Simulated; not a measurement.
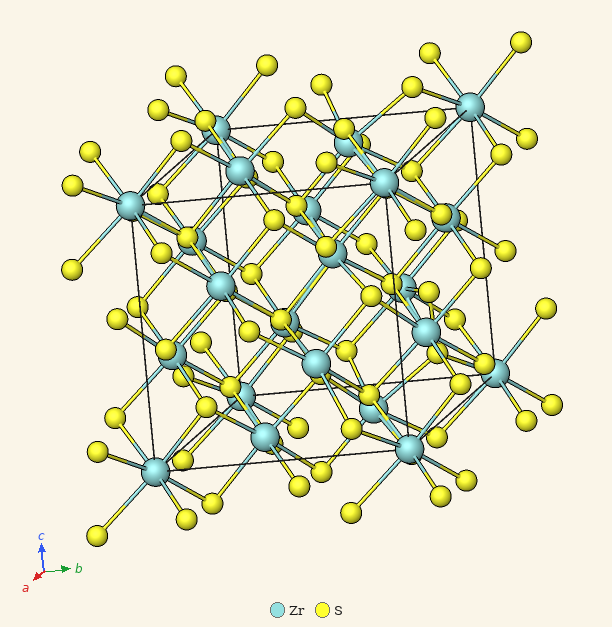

Figure: ball-and-stick view slightly off an axis. The edges of the simulation cell are marked. Bonded atoms from the next cells complete the picture. Cell: a = 9.296 Å, b = 9.296 Å, c = 9.296 Å, α = 72.98°, β = 72.98°, γ = 72.98°.

The compound is Zr9S19. The atoms as placed leave only P1. Atoms per cell: 28 (9 Zr, 19 S). The contacts within bonding distance build Zr9S19 layers parallel to (111).

It goes back to a structure listed in the Materials Project, repeated into a supercell with a point defect put in. The atoms were relaxed in a fixed cell with the program, DFT PBE, scalar-relativistic, plane waves, PAW.

Cost: the PBE relaxation behind this needed 6.1 min of wall time on 4 threads of Intel Xeon Platinum 8488C (Sapphire Rapids). Shared host; development build.
